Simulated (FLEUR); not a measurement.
## TiAl: 7 runs along one coordinate

System: TiAl (2 atoms in the cell).
Method: Kohn-Sham DFT of a periodic cell, PBEsol, all-electron, no spin polarisation (FLEUR MaX-R8.1 (later development tree)).

The 7 runs differ only in the geometry, by an even scaling of the cell at fixed fractional positions. The structure derives from a Materials Project entry.

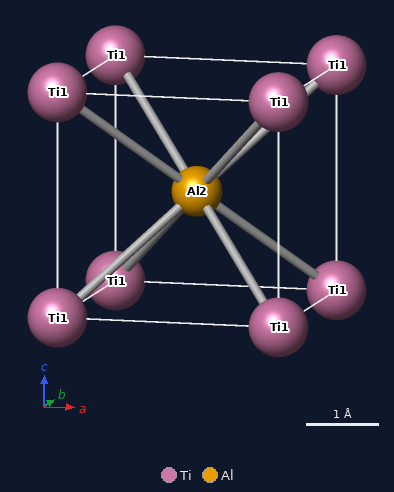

Figure 1. The structure of run 4 (ball-and-stick view of the cell of the calculation, seen slightly off an axis; atoms are numbered from 1 in the order of the input). An atom can appear more than once, as a periodic image.

### Input of run 4
```
<?xml version="1.0" encoding="UTF-8" standalone="no"?>
<fleurInput fleurInputVersion="0.39">
   <comment>
      TiAl                                                                                                
   </comment>
   <calculationSetup>
      <cutoffs Kmax="4.47" Gmax="13.9" GmaxXC="13.9" numbands="0"/>
      <scfLoop itmax="60" minDistance="0.00001" maxIterBroyd="15" imix="Anderson" alpha="0.05" precondParam="0.0" spinf="2.0" sdNocoIR="T"/>
      <coreElectrons ctail="T" frcor="F" kcrel="0" coretail_lmax="0"/>
      <xcFunctional name="PBEs" relativisticCorrections="F"/>
      <magnetism jspins="1"/>
      <soc l_soc="F" theta="0.0" phi="0.0" spav="F"/>
      <expertModes spex="0" secvar="F"/>
      <geometryOptimization l_f="T" forcealpha="1.0" forcemix="BFGS" epsdisp="0.0005" epsforce="0.0002"/>
      <ldaU l_linMix="F" mixParam="0.05" spinf="1.0"/>
   </calculationSetup>
   <cell>
      <bzIntegration valenceElectrons="23.0" mode="hist" fermiSmearingEnergy="0.00183747">
         <kPointListSelection listName="default-1"/>
         <!-- k-points included here -->
         <xi:include xmlns:xi="http://www.w3.org/2001/XInclude" href="kpts.xml"> </xi:include>
      </bzIntegration>
      <!-- symmetry operations included here -->
      <xi:include xmlns:xi="http://www.w3.org/2001/XInclude" href="sym.xml"> </xi:include>
      <bulkLattice scale="1.0">
         <bravaisMatrix>
            <row-1>    6.0075602925753735     0.0000000000000000     0.0000000000000000</row-1>
            <row-2>    0.0000000000000000     6.0075602925753735     0.0000000000000000</row-2>
            <row-3>    0.0000000000000000     0.0000000000000000     6.0075602925753735</row-3>
         </bravaisMatrix>
      </bulkLattice>
   </cell>
   <atomSpecies>
      <species name="Titanium (Ti)" element="Ti" atomicNumber="22">
         <mtSphere radius="2.48" gridPoints="847" logIncrement="0.014"/>
         <atomicCutoffs lmax="10" lnonsphr="10"/>
         <electronConfig flipSpins="F">
            <coreConfig>(1s1/2) (2s1/2) (2p1/2) (2p3/2)</coreConfig>
            <valenceConfig>(3s1/2) (3p1/2) (3p3/2) (4s1/2) (3d3/2) (3d5/2)</valenceConfig>
            <stateOccupation state="(3d3/2)" spinUp="0.400000" spinDown="0.400000"/>
            <stateOccupation state="(3d5/2)" spinUp="0.600000" spinDown="0.600000"/>
         </electronConfig>
         <energyParameters s="4" p="4" d="3" f="4"/>
         <lo type="SCLO" l="0" n="3" eDeriv="0"/>
         <lo type="SCLO" l="1" n="3" eDeriv="0"/>
         <lo type="SCLO" l="1" n="3" eDeriv="1"/>
         <lo type="SCLO" l="2" n="3" eDeriv="2"/>
         <lo type="SCLO" l="3" n="4" eDeriv="2"/>
      </species>
      <species name="Aluminum (Al)" element="Al" atomicNumber="13">
         <mtSphere radius="2.19" gridPoints="747" logIncrement="0.015"/>
         <atomicCutoffs lmax="9" lnonsphr="9"/>
         <electronConfig flipSpins="F">
            <coreConfig>(1s1/2)</coreConfig>
            <valenceConfig>(2s1/2) (2p1/2) (2p3/2) (3s1/2) (3p1/2) (3p3/2)</valenceConfig>
            <stateOccupation state="(3p1/2)" spinUp="0.166667" spinDown="0.166667"/>
            <stateOccupation state="(3p3/2)" spinUp="0.333333" spinDown="0.333333"/>
         </electronConfig>
         <energyParameters s="3" p="3" d="3" f="4"/>
         <lo type="SCLO" l="0" n="2" eDeriv="0"/>
         <lo type="SCLO" l="1" n="2" eDeriv="0"/>
         <lo type="SCLO" l="2" n="3" eDeriv="2"/>
         <lo type="SCLO" l="3" n="4" eDeriv="2"/>
      </species>
   </atomSpecies>
   <atomGroups>
      <atomGroup species="Titanium (Ti)">
         <relPos label="                   1">.0000000000 .0000000000 .0000000000</relPos>
         <force calculate="T" relaxXYZ="TTT"/>
      </atomGroup>
      <atomGroup species="Aluminum (Al)">
         <relPos label="                   2">1.000/2.000 1.000/2.000 1.000/2.000</relPos>
         <force calculate="T" relaxXYZ="TTT"/>
      </atomGroup>
   </atomGroups>
   <output dos="F" band="F" slice="F">
      <checks vchk="F" cdinf="F"/>
      <bandDOS minEnergy="-.5*Htr" maxEnergy="0.5*Htr" sigma="0.015" storeEVData="T"/>
      <vacuumDOS vacdos="F" integ="F" star="F" nstars="0" locx1="0.0" locy1="0.0" locx2="0.0" locy2="0.0" nstm="0" tworkf="0.0"/>
      <unfoldingBand unfoldBand="F" supercellX="1" supercellY="1" supercellZ="1"/>
      <plotting iplot="0" polar="F">
         <plot TwoD="T" vec1="  1.0  0.0  0.0" vec2="  0.0  1.0  0.0" vec3="  0.0  0.0  1.0" zero="  0.0  0.0  0.0" file="plot"/>
      </plotting>
      <chargeDensitySlicing numkpt="0" minEigenval="0.0" maxEigenval="0.0" nnne="0" pallst="F"/>
      <specialOutput eonly="F"/>
      <moessbauerParams electricFieldGradient="T" isomerShift="T" coreHyperfine="T" valenceHyperfine="T"/>
      <magneticCircularDichroism mcd="F" energyLo="-10.0" energyUp="0.0"/>
   </output>
  <!-- We include the file relax.xml here to enable relaxations (see documentation) -->
  <xi:include xmlns:xi="http://www.w3.org/2001/XInclude" href="relax.xml"> <xi:fallback/> </xi:include>
</fleurInput>
```

Command:
```bash
inpgen -f crystal.txt -profile fastHighL; fleur_MPI
```

Lattice vectors (Å) and fractional positions of run 4:
```
   3.179064    0.000000    0.000000
   0.000000    3.179064    0.000000
   0.000000    0.000000    3.179064
Ti  0.000000  0.000000  0.000000
Al  0.500000  0.500000  0.500000
```

Run 6 has the same physical settings and fractional positions; its lattice vectors (Å) are:
```
   3.220899    0.000000    0.000000
   0.000000    3.220899    0.000000
   0.000000    0.000000    3.220899
```

### Results, with one run withheld

| run | volume per atom (Å³) | free energy per atom, from the lowest run given (meV) |
| --- | --- | --- |
| 1 | 15.101 | 9.88 |
| 2 | 15.422 | 2.27 |
| 3 | 15.743 | 0.00 |
| 4 | 16.065 | 2.55 |
| 5 | 16.386 | 9.47 |
| 6 | 16.707 | ? |
| 7 | 17.028 | 34.75 |

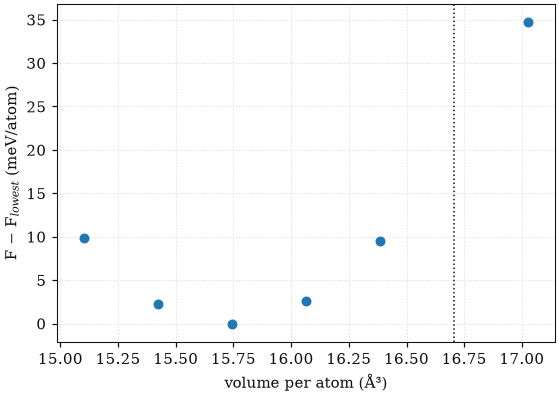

Figure 2. Free energy per atom of the runs given; the dotted line marks run 6.

Estimate the energy of run 6 from the others.

A cubic polynomial in V^(−2/3) (the Birch–Murnaghan form), fitted to the 6 runs given, misses them by under 0.01 meV per atom. With x = V^(−2/3) − 0.15791 Å⁻², it reads F = 0.97979 − 1427.3 x + 5.1529e+05 x² − 1.0898e+05 x³ (meV per atom). At run 6 it gives 20.33 meV per atom, and the run itself gives 20.33. The fit has its minimum at 15.729 Å³ per atom, where V d²F/dV² gives 118 GPa: the bulk modulus at this level, since symmetry fixes the shape and the positions.

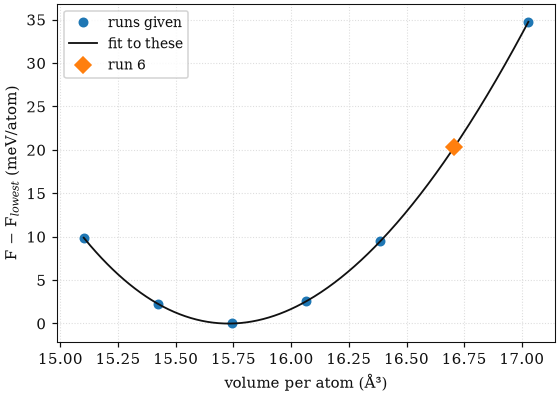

Figure 3. The fit and the withheld run.

### Output (run 6)
```
Welcome to FLEUR        (www.flapw.de)
      MaX-Release 8.1          (www.max-centre.eu)

 ========== k-point set info ==========
 Selected k-point list: default-1
 k-point list type: mesh
 8 x 8 x 8
 Number of k points: 35

 ------------Calculation Setup---------------------------
 Number of MPI-tasks      :            1
 Number of PE/node        :            1
 Number of OMP-threads    :            1
 Most efficient MPI parallelization for:
           1           5           7          35
 Additional eigenvalue parallelization possible
 Number of basis functions:          430
 Approximate size of matrices (H+S) per k-point:         0.003 GB
 --------------------------------------------------------

 Iteration:     1   Distance:       6.41435415 me/bohr^3

 Iteration:     2   Distance:       5.88724881 me/bohr^3

 Iteration:     3   Distance:       3.41805913 me/bohr^3

 Iteration:     4   Distance:       1.63508942 me/bohr^3

 Iteration:     5   Distance:       1.05993603 me/bohr^3

 Iteration:     6   Distance:       0.12131751 me/bohr^3

 Iteration:     7   Distance:       0.11914615 me/bohr^3

 Iteration:     8   Distance:       0.04262191 me/bohr^3

 Iteration:     9   Distance:       0.02457120 me/bohr^3

 Iteration:    10   Distance:       0.01103599 me/bohr^3

 Iteration:    11   Distance:       0.00038439 me/bohr^3

 Iteration:    12   Distance:       0.00054993 me/bohr^3

 Iteration:    13   Distance:       0.00001204 me/bohr^3

 Iteration:    14   Distance:       0.00001290 me/bohr^3

 Iteration:    15   Distance:       0.00000058 me/bohr^3

 ********************************************************************
 Run finished successfully
 Stop message:
   all done
 ********************************************************************
```

Wall times with 2 atoms in the input: PBEsol equation of state (6 runs), 37 to 44 s each; PBEsol single point, 59 s. They ran on one thread of Arm Neoverse V1. Each time covers all that its run computed. The hosts were shared with other jobs, which can slow a run.
